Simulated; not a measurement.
A periodic structure is given below.

```
CELL_PARAMETERS angstrom
3.37408 0.00000 0.00000
-1.68704 2.92204 0.00000
0.00000 0.00000 5.03810
ATOMIC_POSITIONS crystal
Ga 0.66667 0.33333 0.49290
Ga 0.33333 0.66667 0.99290
N 0.66667 0.33333 0.88210
N 0.33333 0.66667 0.38210
```

Q: What would you see if this were drawn?

A: Composition: GaN. The structure has P6_3mc (No. 186) symmetry and a primitive hexagonal lattice. In the cell are 2 Ga, 2 N, which makes 2 formula units. The polyhedra are GaN4 tetrahedra; they share corners. About every Ga there are four N in a tetrahedral arrangement at 1.96 to 2.03 Å. N is linked to four Ga in a tetrahedral arrangement at 1.96 to 2.03 Å. The bonds build a three-dimensional framework.

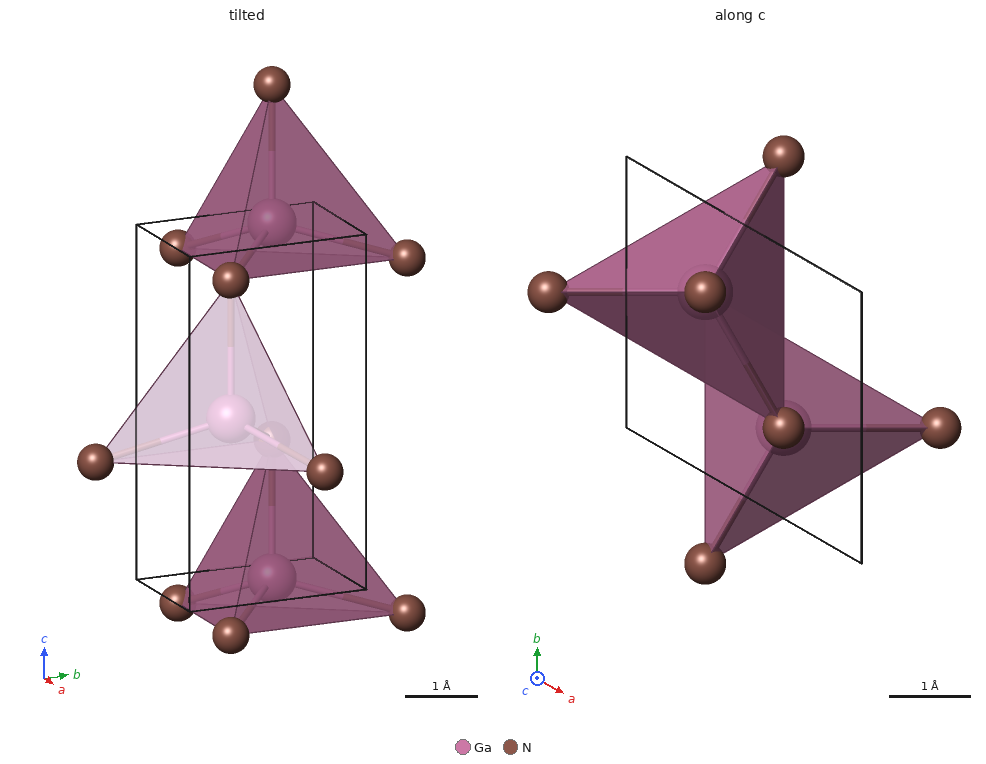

Structure drawing (polyhedral), viewed slightly off an axis and along the c axis. Atoms at the boundary of the conventional unit cell (the box) are drawn once for each face, edge or corner they touch. Some neighbours outside the box are added.

The structure comes from a structure listed in the Materials Project. Later steps of the study changed the cell or its atoms. It was run through an electronic-structure code as a DFT input.

At this level of theory the cell isn't at rest (stretched, at -14 GPa), so its distances can differ from those at equilibrium, the more so the softer the solid.

The run behind this (4 atoms in its input, 2 SCF iterations) took 16 s of wall time on one thread of AMD EPYC 7R43 (Zen 3), with a peak memory of 0.55 GiB. The command was `dft run input.yaml --threads 1 --pin off --max-ram 2560MiB --backend cpu --events-out ev --progress --plain --runs-dir out`. The host was shared, and the program was a development build.
